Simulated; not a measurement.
# TlBr (Fm-3m): levels without and with spin-orbit coupling, by script

A script is to give the levels without and with spin-orbit coupling; the system is TlBr (Fm-3m).

Program: an electronic-structure code, driven from Python. The levels of theory stand in the script. These are calculated values, not measurements.

**1. The system**

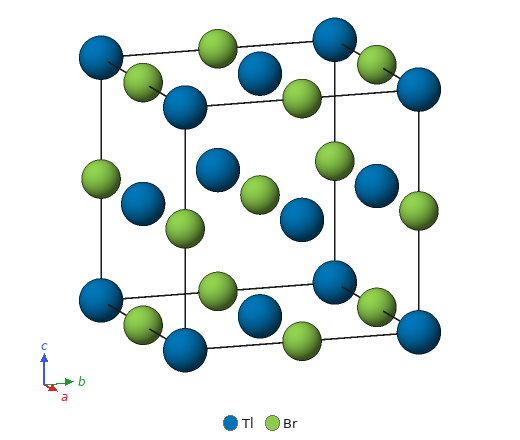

The structure that the script starts from, seen slightly off an axis (thallium blue, bromine green). The cell is the conventional one. Atoms on cell faces are repeated.

Input file POSCAR:

```text
TlBr
1.0
   0.00000000    3.34204176    3.34204176
   3.34204176    0.00000000    3.34204176
   3.34204176    3.34204176    0.00000000
Tl Br
1 1
Direct
   0.00000000    0.00000000    0.00000000
   0.50000000    0.50000000    0.50000000
```

**2. The script**

The input, soc_tlbr.py:

```python
"""Levels of TlBr without and with spin-orbit coupling."""

from dataclasses import dataclass
import warnings

import dft as az
from ase.io import read


@dataclass
class Settings:
    xc: str = "PBE"
    dispersion: str = "d3bjatm"
    max_iterations: int = 60
    k_length: int = 16
    occupations: str = "fixed"


opts = Settings()

warnings.simplefilter("ignore", az.DeckWarning)

atoms = read("POSCAR", format="vasp")
structure = az.Crystal.from_ase(atoms)

calculation = (
    structure.calculation()
    .initial_density(normalization="atom")
    .functional(opts.xc, dispersion=opts.dispersion)  # exchange and correlation
    .eigensolver("davidson")
    .scf(max_iterations=opts.max_iterations)
    .mixing("msr1", preconditioner="kerker_dos")
    .kpoints(length=opts.k_length)  # finer meshes matter most for metals
    .occupations(opts.occupations)
    .accuracy("low")  # preset for grids and thresholds
    .band_table()
)
for label, variant in (("scalar-relativistic", calculation), ("spin-orbit", calculation.spin(soc=True))):
    rep = variant.run(threads=1).report
    zero = rep["band_edges_ev"][0] if rep.get("band_edges_ev") else rep["fermi_energy_ev"]
    near = [round(e - zero, 3) for e in rep["eigenvalues_ev"][0] if abs(e - zero) < 3]
    print(label)
    print("  band edges (eV):", [round(e, 3) for e in rep.get("band_edges_ev") or []] or "none reported")
    print("  levels at k =", rep["kpoints_frac"][0], "within 3 eV of the zero:", near)
```

**3. What the engine is handed**

The package turns the script's settings into the engine's input (first run):

```yaml
crystal:
  lattice:
    - [0.0, 3.34204176, 3.34204176]
    - [3.34204176, 0.0, 3.34204176]
    - [3.34204176, 3.34204176, 0.0]
  atoms:
    - { symbol: Tl, position: [0.0, 0.0, 0.0] }
    - { symbol: Br, position: [0.5, 0.5, 0.5] }
accuracy: low
kpoints:
  mp_grid:
    grid: [4, 4, 4]
hamiltonian:
  xc: pbe
  dispersion: d3bjatm
scf:
  max_iter: 60
  mixing:
    algorithm: msr1
    preconditioner: kerker_dos
  occupations:
    method: fixed
  eigensolver:
    kind: davidson
  initial_density:
    normalization: atom
output:
  eigenvalues: true
```

**4. Running it**

Run with:

```console
python soc_tlbr.py
```

What it wrote:

```text
RunWarning: dispersion: an atom stands within reach of a switch of its C6 between two reference coordination numbers of its element: through that C6 alone, e_disp changes by 0.025 eV or more while the distances to its neighbours run over a stretch of 0.05 Å that contains this geometry (sites counted from 0 in the run's list of atoms or, in a supercell that it derives, in that cell's: here a list of 2) — site 0 (Tl): coordination number 2.559 (about 2.20 to 2.91 with every neighbour 0.05 Å farther or nearer), switch near 2.436 between the references 2.942 (weight 0.73) and 1.930 (weight 0.27), e_disp changing by some 0.04 eV. This is how the published method behaves, and the energy and the [...]
scalar-relativistic
  band edges (eV): [3.668, 5.839]
  levels at k = [0.0, 0.0, 0.0] within 3 eV of the zero: [-1.611, -1.611, -1.611]
spin-orbit
  band edges (eV): [3.677, 5.594]
  levels at k = [0.0, 0.0, 0.0] within 3 eV of the zero: [-2.01, -2.01, -1.478, -1.478, -1.478, -1.478]
```

(Warnings from the package without file and line, shortened.)

Run time: 3.4 s. Hardware: 1 thread of Intel Xeon 6975P-C (Granite Rapids), shared host; peak memory 0.54 GiB.

**5. What changed from run to run**

The engine's inputs for the other runs:

Run 2, against run 1:

```diff
@@ -15,0 +16,3 @@
+magnetization:
+  noncollinear: true
+  spin_orbit: true
```

Lines on the test bed's own set-up are left out of the output.

**6. The runs side by side**

From the records of these 2 runs:

| run | spin-orbit | energy (eV/atom) | gap on the mesh (eV) | iterations in all | CPU time (s) |
| --- | --- | --- | --- | --- | --- |
| 1 | not set | -7114.7686 | 2.17 | 8 | 0.46 |
| 2 | yes | -7132.7824 | 1.92 | 8 | 2.3 |

Totals hang on method, basis and potentials, so only like runs compare.

**7. Outcome**

```
       quantity                                                                     value
  runs compared                                                                         2
gap on the mesh  1.92 (with spin-orbit coupling) to 2.17 eV (without spin-orbit coupling)
```

In words: The gap on the mesh runs from 1.92 eV (with spin-orbit coupling) to 2.17 eV (without spin-orbit coupling). What to keep in mind:
- The computed bands are complete only to about 4.2 eV above the Fermi level.
- The structure comes from a database of computed cells and needn't be a stable or known phase.
- Levels are Kohn-Sham eigenvalues on this mesh.
- With spin-orbit coupling each level holds one electron and, with inversion or at time-reversal points, comes in pairs; a window in energy can cut a split set.
